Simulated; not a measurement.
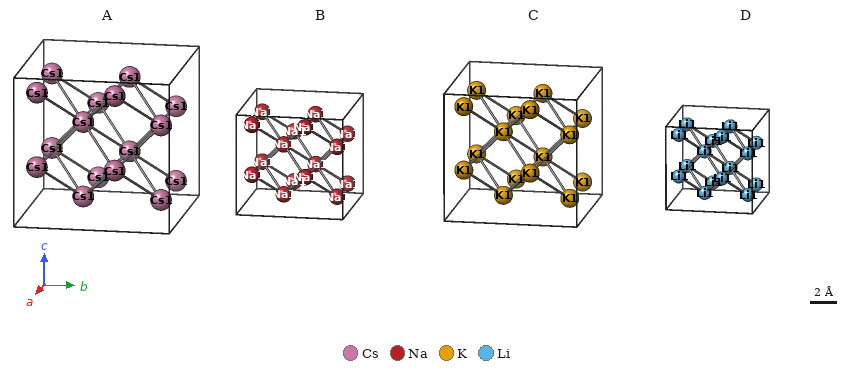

One structure type (space group C2/m for the parent) with different elements on its sites, each relaxed in cell and atoms to zero pressure (within 0.1 GPa). The picture is a ball-and-stick view of the conventional cell (2 times the calculation's cell), repeated to show the pattern, seen slightly off an axis. Lengths and directions refer to the drawn axes.

Theory: DFT PBE, scalar-relativistic, plane waves, PAW. Set-up: plane-wave cutoff 420 eV; occupations gaussian; smearing width 0.1 eV; no spin polarisation. The k-mesh is chosen for each cell (10×10×10, 14×14×14, 12×12×12, 18×18×18).

Q: Give the formulas, and rank the crystals by volume per atom, smallest first.

A: D = Li (20.3 Å³), B = Na (37.2 Å³), C = K (73.2 Å³), A = Cs (117.9 Å³).

Run times: 4 of the runs behind this (PBE cell relaxation) needed 20 to 71 s of wall time each, on one thread (processor not recorded). The program was a development build.
